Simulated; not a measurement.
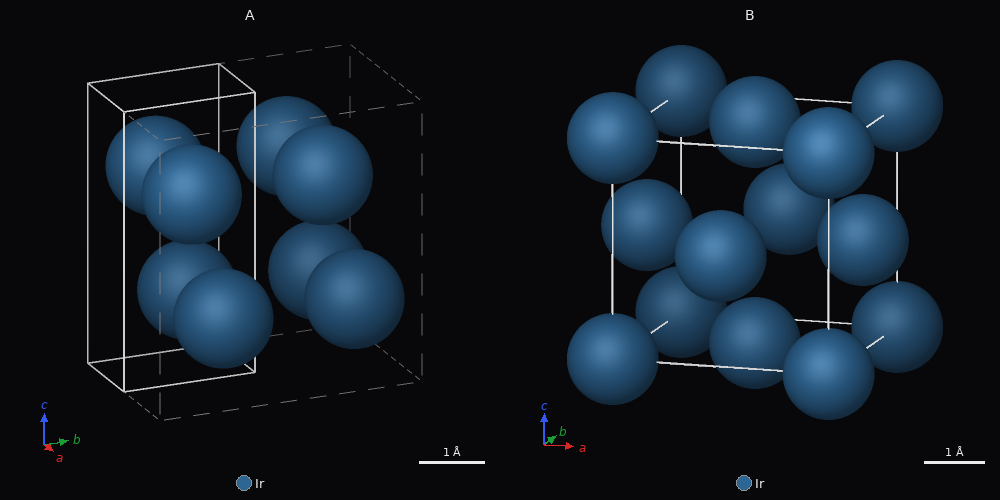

Two structures of Ir, each relaxed (cell and atoms) at zero pressure; conventional cells in solid outline, small ones repeated, each panel with its own scale. Alike in all runs: unnamed code; functional LDA; potentials all-electron LAPW, scalar-relativistic; basis error allowed 0.001 eV/atom; occupations fermi-dirac, width 0.05 eV; no spin polarisation; no spin-orbit coupling.

### Give the type and space group of each panel.

A: hexagonal close-packed (Mg type), P6₃/mmc; B: face-centred cubic (Cu type), Fm-3m.

### Rank them by energy, lowest first.

B, then A (+150 meV/atom), static energies at zero smearing.

### Collect the results in a table.

| panel | space group | E − E(lowest) (meV/atom) | volume (Å³/atom) |
| --- | --- | --- | --- |
| B | Fm-3m | 0 | 13.8 |
| A | P6₃/mmc | 150 | 13.9 |

The starts are database entries or structure types tried for this composition, and the most stable form need not be among them.

Caveat: the k mesh is thin for a metal, which can move the energy by tens of meV per atom; spin-orbit coupling is left out, which matters for Ir, if less for volumes and forces than for levels.

Time and hardware: of two timed runs behind this (LDA cell relaxation), the shorter took 5.3 s of wall time and the longer 73 s, on one thread of AMD EPYC 9R45 (Zen 5) or Intel Xeon Platinum 8259CL (Skylake/Cascade Lake). The hosts were shared, and the program was a development build.
